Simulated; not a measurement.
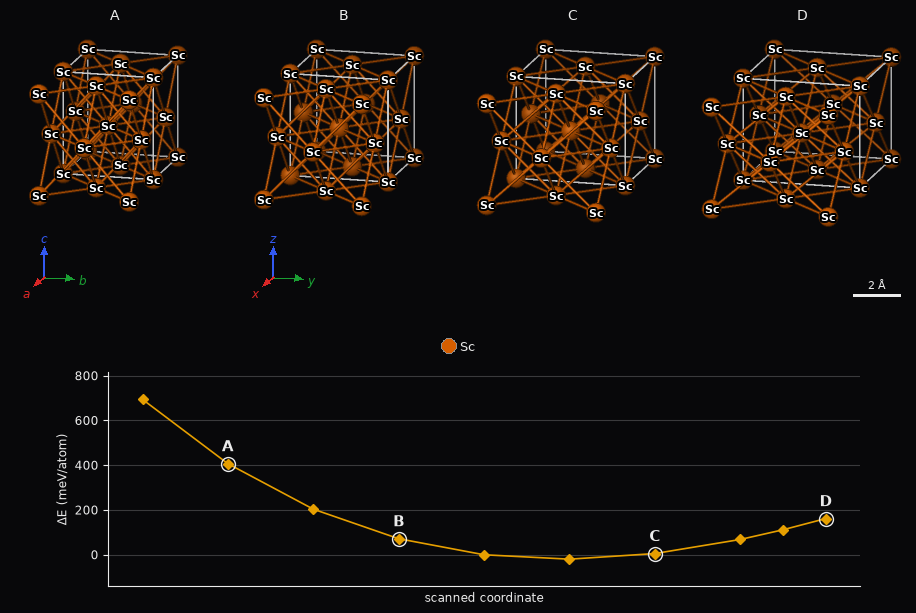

Frames of a one-coordinate scan of a crystal of Sc (Fm-3m). x, y and z are the Cartesian axes of the input. A ball-and-stick model of the conventional cell (4 times the calculation's cell), repeated 2 × 1 × 1 with one cell outlined, seen slightly off an axis. Lengths and directions refer to the drawn axes.

All numbers below come from DFT r2SCAN, scalar-relativistic, plane waves, PAW. Set-up: plane-wave cutoff 500 eV; k-point mesh 18 × 18 × 18; occupations gaussian; smearing width 0.15 eV; no spin polarisation. Energies (free energies at the smearing named) are counted from the cell as listed in its source, which wasn't relaxed.

Which coordinate changes from frame to frame?

Answer. The cell is strained equally along x and y, with the atoms kept at their fractional coordinates. In the frames the strain is −0.1125 (A), −0.0375 (B), 0.075 (C), 0.15 (D). The lowest computed point lies at the strain 0.0375 (−20 meV/atom). The end points stand at 694 meV/atom (−0.15) and 162 meV/atom (0.15). The unrelaxed reference is under a pressure of 4.1 GPa, which tilts the curve. The distortion takes the space group from Fm-3m to I4/mmm. At the strain −0.15 the cell of the drawing goes a 4.541 → 3.860 Å, b 4.541 → 3.860 Å.

Timing: 10 of the runs behind this (r2SCAN single point) took 7.1 to 18 s of wall time each (median 14 s), on one thread of Arm Neoverse V1. Launch command: `dft run input.yaml --threads 1 --pin off --max-ram 2560MiB --backend cpu --events-out ev --progress --plain --runs-dir out`. The hosts were shared with other jobs. The program was a development build.
